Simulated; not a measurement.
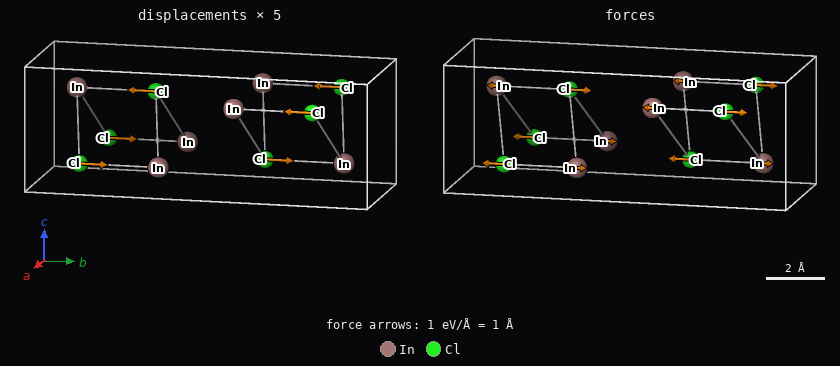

Left: a symmetric starting cell of InCl, with orange arrows for the displacements applied to it (without the part that the change of the cell carries along). Right: the displaced structure with the computed forces. Besides, the cell is strained by +3.8 % along a, +2.1 % along c, none along the third axis (volume +6.1 %). The picture is a ball-and-stick view of the conventional cell (2 times the calculation's cell), seen slightly off an axis. Lengths and directions refer to the drawn axes.

Level of theory: DFT PBE, scalar-relativistic, plane waves, PAW. Settings: plane-wave cutoff 420 eV; k-point mesh 8 × 8 × 6; occupations gaussian; smearing width 0.02 eV; no spin polarisation.

**How do the forces relate to the distortion?**

Atoms are displaced by up to 0.21 Å (root mean square over those that move 0.15 Å) relative to the cell. No relaxation follows. The starting cell wasn't computed here and needn't be at equilibrium, so the pressure needn't be due to the change alone. The pressure is 1.4 GPa (not all of it need come from the change, since the unchanged cell can be under pressure at this level too). The principal stresses (compression positive) are 4.1 GPa along b, 0.2 GPa along c, −0.1 GPa along a. The largest forces, 0.84 eV/Å, act on 2 Cl atoms of the calculation's cell. The forces mostly point back along the displacements (cosine −0.94). Near-neighbour distances before and after: Cl–In 2.818 → 2.594 Å, Cl–In 3.157 → 3.291 Å. The space group stays Cmcm (No. 63).

Run time: the PBE single point behind this (4 atoms in its input) took 24 s of wall time on one thread (processor not recorded). The command was `dft run input.yaml --threads 1 --pin off --max-ram 1331MiB --backend cpu --events-out ev --progress --plain --runs-dir out`. The program was a development build.
